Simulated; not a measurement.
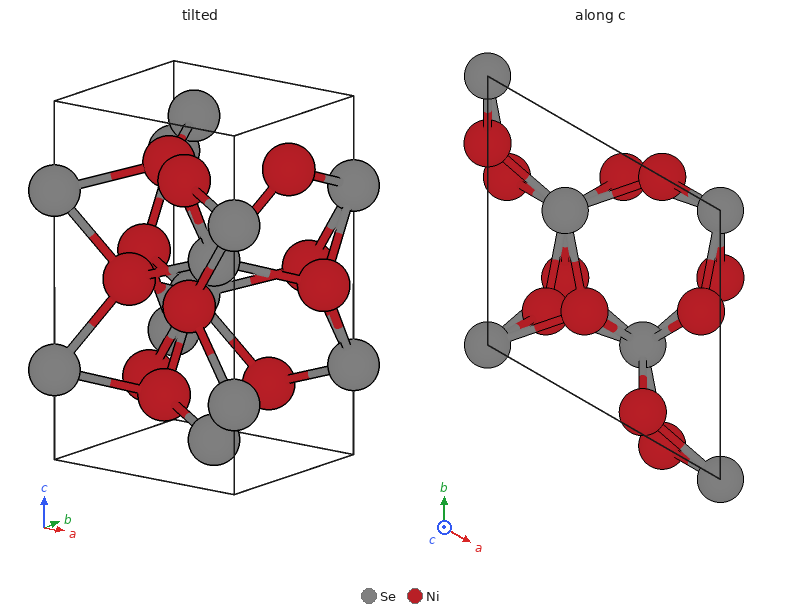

Crystal structure, ball-and-stick style, seen slightly off an axis and along the c axis. The box is the conventional unit cell; atoms on or close to its faces, edges and corners are drawn wherever they repeat.

Cell constants: a = 6.056 Å, b = 6.056 Å, c = 7.291 Å, α = 90.00°, β = 90.00°, γ = 120.00°.

Bonds are drawn for Ni–Se up to 2.99 Å (cut-off distances).

The composition is Ni$_{3}$Se$_{2}$.

What lattice type does the structure have?

Rhombohedral (trigonal R) lattice; the crystal system is trigonal.

Describe the environment of the Se atoms.

Six Ni at about 2.4 Å.

What lies around Ni?

Four Se in a distorted tetrahedral arrangement at about 2.4 Å. Some metal-metal contacts may not be counted.

What extended units do the bonds make?

The bonds build a three-dimensional framework.

Shown is a structure as deposited in the Crystallography Open Database, scaled to 101.3 % of the listed volume, as it stood before any relaxation. It went into a calculation with the program.

Cost: the run behind this (5 atoms in its input) took 10 min (wall time) on 2 threads (processor not recorded). The program was a development build.
